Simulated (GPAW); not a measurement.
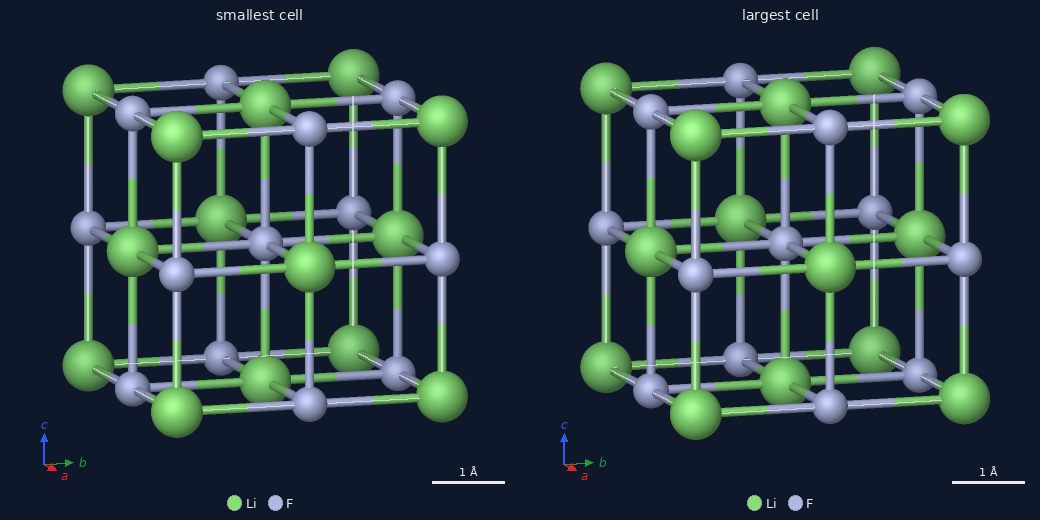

LiF, rock salt (NaCl type), space group Fm-3m (No. 225), relaxed (cell and atoms, zero pressure) with four choices of dispersion term on top of PBEsol; the smallest and the largest of the relaxed conventional cells are drawn to one scale (sticks follow a distance rule). The start was a structure as deposited in the Crystallography Open Database.

Alike in all runs: GPAW 26.7.0; functional PBEsol; potentials PAW data sets generated in the run's folder for this functional; cutoff 800 eV; k mesh 11 × 11 × 11 on the run's cell of 2 atoms; occupations fermi-dirac, width 0.05 eV; no spin polarisation; no spin-orbit coupling.

```tsv
level	volume (Å³/atom)	a (Å)	gap (eV)
D4	7.81	3.968	9.29
none	?	?	?
D3	7.59	3.931	9.55
D3(BJ)	7.60	3.932	9.54
```

### What does none give?

Volume 7.89 Å³/atom; a 3.981 Å; gap 9.20 eV. That is the largest volume of all.

### Order the levels by the relaxed volume, smallest first.

D3 (7.59 Å³/atom), D3(BJ) (7.60 Å³/atom), D4 (7.81 Å³/atom), none (7.89 Å³/atom). Rows within a few tenths of a per cent can't be told apart.

Gaps are the least found on the k-mesh, which misses some points of high symmetry; where the band edges lie there, the true gap is smaller, at times by an eV.

Caveat: the data sets keep Ga 3d, Li 1s and Be 1s frozen, and some such compounds lay over 1.5 % in volume off other programs; later steps reuse the first step's grids; semilocal functionals give gaps below the measured ones.

Wall time of the runs with 2 atoms in the input: PBEsol cell relaxation, 27 s; PBEsol+D3 cell relaxation, 36 s; PBEsol+D3(BJ) cell relaxation, 38 s; PBEsol+D4 cell relaxation, 68 s. They ran on one thread of Arm Neoverse V1. The times give a sense of scale, and aren't a controlled comparison. The hosts were shared with other jobs.
